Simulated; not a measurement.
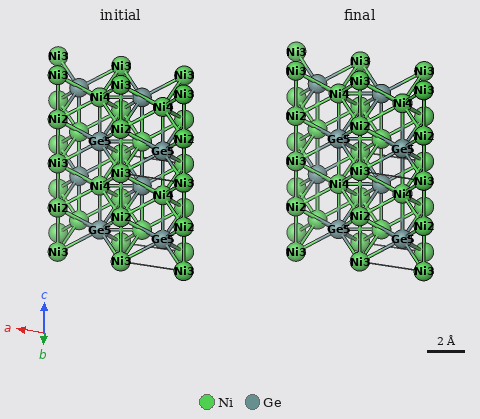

The structure of crystalline Ni2Ge (a generated structure, set up in P6_3/mmc) (coarse preliminary run) before (left) and after (right) a relaxation, at one scale.

The picture is a ball-and-stick view of the cell of the calculation, repeated 2 × 1 × 2 with one cell outlined, seen from a free direction.

Case: Co → Ni on all its sites, cell and atoms relaxed.

Level of theory: DFT PBE, scalar-relativistic, plane waves, PAW. Settings: plane-wave cutoff 420 eV; k-point mesh 6 × 6 × 4; occupations gaussian; smearing width 0.1 eV; no spin polarisation; cell and atoms relaxed; force threshold 0.05 eV/Å; at most 60 steps.

### What changed between the two?

The energy falls by 0.118 eV per cell of the calculation in 3 accepted moves (4 points after the start). All forces vanish by symmetry, so only the cell relaxes. Pressure: 10.56 GPa at the start and 0.00 GPa at the end. The SCF was repeated once at an unchanged geometry on a basis and grid sized afresh for the cell, which shifted the energy by 1.4 meV per cell of the calculation at most. No atom moves by more than 0.005 Å relative to the cell. Cell: a = b 3.971 → 4.028 Å (+1.5 %), c 4.972 → 5.095 Å (+2.5 %). Volume +5.5 %. Some distances before and after: Ge–Ni 2.486 → 2.547 Å, Ni–Ni 2.486 → 2.547 Å, Ni–Ni 2.608 → 2.652 Å, Ge–Ni 2.608 → 2.652 Å. The space group stays P6_3/mmc (No. 194).

Run time: the PBE cell relaxation behind this (6 atoms in its input) took 32 s of wall time on one thread of Arm Neoverse V1, with a peak memory of 0.39 GiB. Launch command: `dft run input.yaml --threads 1 --pin off --max-ram 2560MiB --backend cpu --events-out ev --progress --plain --runs-dir out`. The host was shared, so the time is rough. The program was a development build.
